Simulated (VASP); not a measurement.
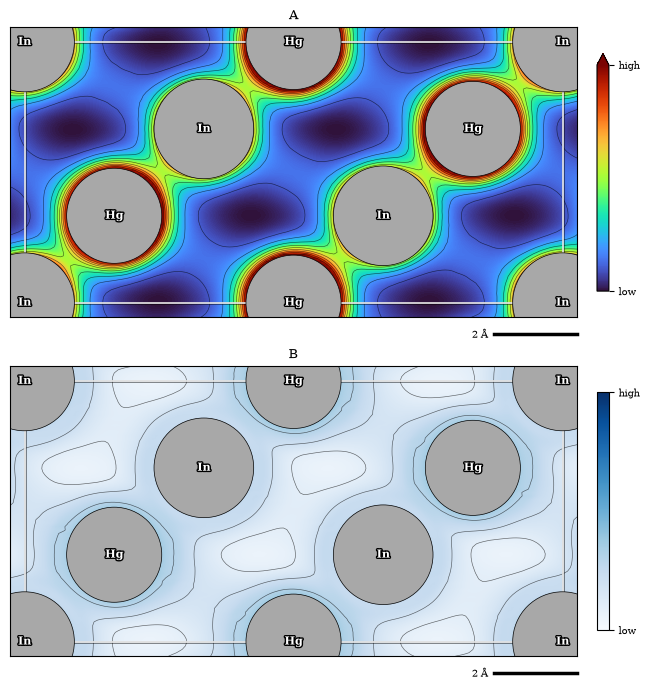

InHg: 2 fields on the (110) plane of the conventional cell, with unlabelled colour scales. Grey discs cover the atomic cores.

Space group R-3m.

Computed with Kohn-Sham DFT of a periodic cell, PBEsol, VASP PAW PBE potentials, recommended in VASP 6.6.1.

Question: Match the panels to the quantities (electron localisation function and valence pseudo-density).

Answer: Panel A: valence pseudo-density. Panel B: electron localisation function. From the grid: In–Hg (3.01 Å): ρ at the midpoint is about 0.22 e/Å³; the ELF is about 0.30 at the midpoint: no localised pair shows between them.

Cost: the PBEsol single point behind this (2 atoms in its input) needed 9.9 min of wall time on one MPI rank of Intel Xeon Platinum 8375C (Ice Lake). The host was shared with other jobs, which can slow a run.
